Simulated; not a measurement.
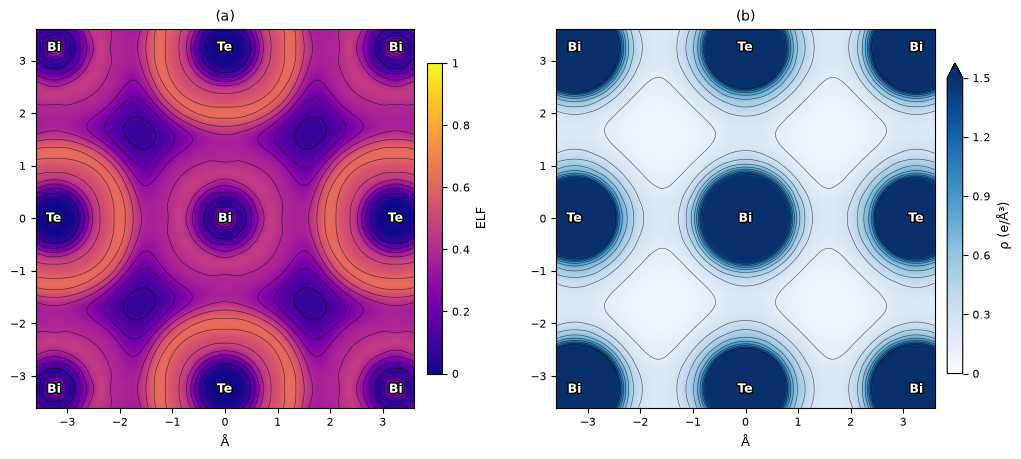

Figure 1: BiTe. (a) ELF; (b) valence charge density (pseudo) on the (100) plane of the conventional cell.

Space group Fm-3m.

Level of theory: DFT PBE, scalar-relativistic, plane waves, PAW.

What does the map show?

Answer.
- The plane passes through Bi and Te nuclei.
- Bi–Te (3.25 Å): the density is about 0.21 e/Å³ at the midpoint; the ELF peaks at about 0.65 in the valence shell of Te, 1.3 Å from its nucleus, and drops to about 0.35 between the two atoms.
- Between the atoms the lowest density in this plane is 0.05 e/Å³.
- The features right at Bi lie inside the PAW spheres, where the map follows smoothed inner orbitals and isn't to be read closely.

Cost: a run of the PBE single point behind this (8 atoms in its input) took 41 s of wall time on one thread of Intel Xeon 6975P-C (Granite Rapids), with a peak memory of 1 GiB. The host was shared with other jobs. The program was a development build.
